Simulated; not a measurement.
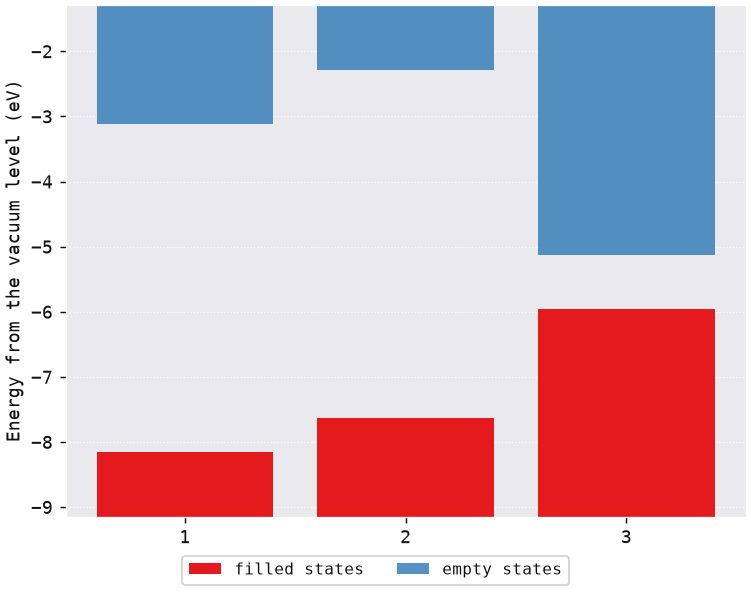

Band edges of slabs and sheets against the vacuum level (both faces alike; atoms relaxed; no spin-orbit coupling; edges read on the k mesh, good to about 0.1 eV). DFT PBE+D3(BJ), scalar-relativistic, plane waves, PAW, no spin polarisation.

### Which column is which? The systems: SrCl₂ (slab), 3 atoms in the cell, 1H type; a (011) slab cut from MgCl₂ (P-3m1), ended by Cl planes, 12 atoms in the cell; SnSe₂ (slab), 3 atoms in the cell, 1T type.

1 is SrCl₂ sheet (ionisation potential 8.15 eV, electron affinity 3.11 eV); 2 is MgCl₂(011) (ionisation potential 7.63 eV, electron affinity 2.28 eV); 3 is SnSe₂ sheet (ionisation potential 5.96 eV, electron affinity 5.14 eV).

### If SnSe₂ sheet and MgCl₂(011) were joined without any interface dipole, what line-up would they form?

By the vacuum levels alone it would be type I (straddling): both edges of SnSe₂ sheet lie inside the gap of MgCl₂(011), so electrons and holes both collect in SnSe₂ sheet.

Semilocal functionals usually give gaps that are too small.

Wall-clock times: PBE+D3(BJ) cell relaxation (2 runs, 3 atoms), 24 to 35 s each on 1 to 2 threads; PBE+D3(BJ) relaxation (12 atoms), 4.4 min on one thread. They ran on Arm Neoverse V2 (where recorded). The times give a sense of scale, and aren't a controlled comparison. Some hosts were shared, and the program was a development build.
